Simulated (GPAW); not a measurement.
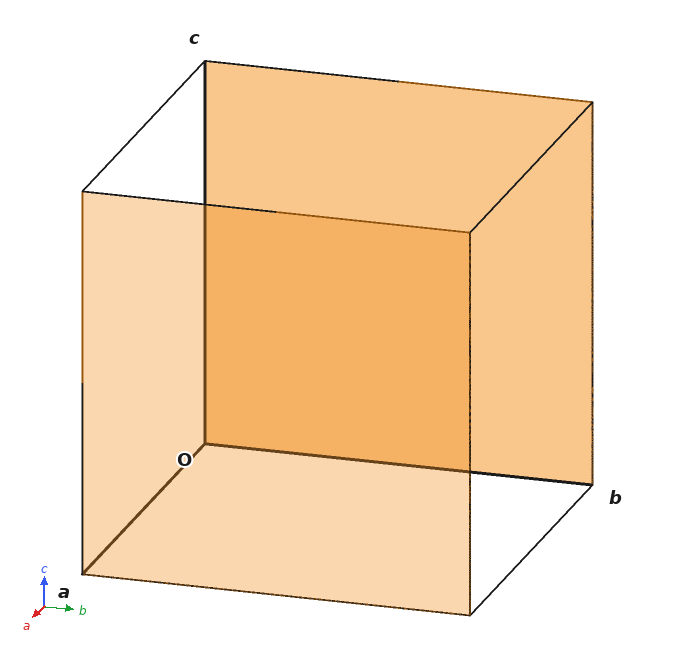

For CsH, an entry of the Crystallography Open Database, as set up for an electronic-structure calculation: every member of one family of equally spaced planes, hx + ky + lz = a whole number, that cuts the unit cell is shaded (one member passes through the origin O). All values are computed from the atomic coordinates in the standard setting (tolerance 0.002 Å).

a = 6.376 Å, b = 6.376 Å, c = 6.376 Å, α = 90.00°, β = 90.00°, γ = 90.00°.

Question: Which (hkl) family is drawn?

Answer: (1 0 0); the opposite sign names the same planes. The member next to the origin meets the axes a at 1, b never, c never.

Question: What is the spacing?

Answer: d = 6.376 Å.

The PBE single point behind this (2 atoms in its input) needed 10 s of wall time on one thread of Intel Xeon Platinum 8488C (Sapphire Rapids). The host was shared with other jobs, which can slow a run.
